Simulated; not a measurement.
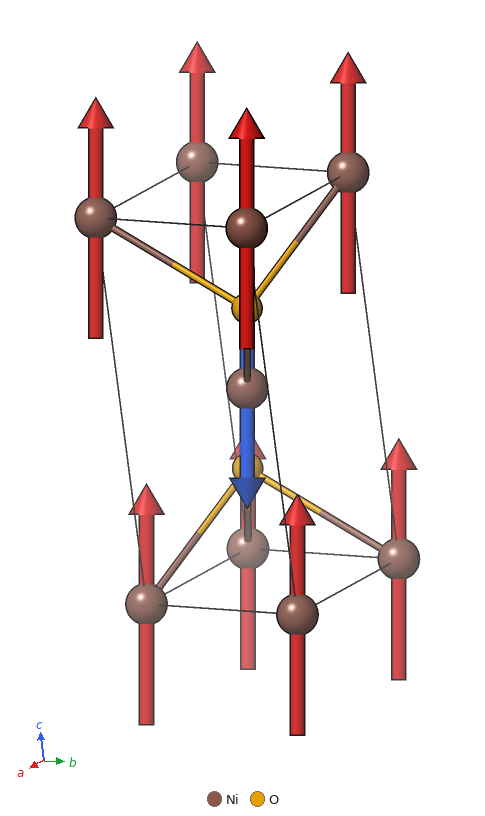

Shown here is a ball-and-stick view of the crystal, taken slightly off an axis. The cell (the run's own, in a reduced setting) is outlined; an atom on or near a face, edge or corner is repeated at each equivalent position. Arrows are the site magnetic moments above 0.25 μB (those induced on non-metal atoms are left out); longer means larger, and red and blue are up and down (without spin-orbit coupling the axis itself is arbitrary).

This is the state reached for NiO. The calculation used an electronic-structure code, DFT PBE+U, scalar-relativistic, plane waves, PAW, with an energy cutoff of 420 eV, k-points about 0.25 Å⁻¹ apart, Gaussian smearing of 0.05 eV, U_eff = 6.20 eV on Ni d, collinear spins.

What is the magnetic arrangement?

Antiferromagnetic (within this cell). Site moments: 1 Ni +1.7 μB and 1 Ni −1.7 μB. The net spin moment of the whole cell is 0.0 μB.

The structure comes from a structure as deposited in the Crystallography Open Database. The cell was then strained or its atoms displaced on purpose. It was relaxed at fixed volume with DFT PBE+U, scalar-relativistic, plane waves, PAW.

At this level of theory the cell isn't at rest (stretched, at -14 GPa), so its distances can differ from those at equilibrium, the more so the softer the solid, and its magnetic state may change on relaxation.

The PBE+U fixed-volume relaxation behind this (4 atoms in its input) took 6.4 s (wall time) on 4 threads of Arm Neoverse V2, with a peak memory of 0.47 GiB. The command was `dft run input.yaml --threads 4 --pin off --max-ram 7168MiB --backend cpu --events-out ev --progress --plain --runs-dir out`. The host was shared with other jobs. The program was a development build.
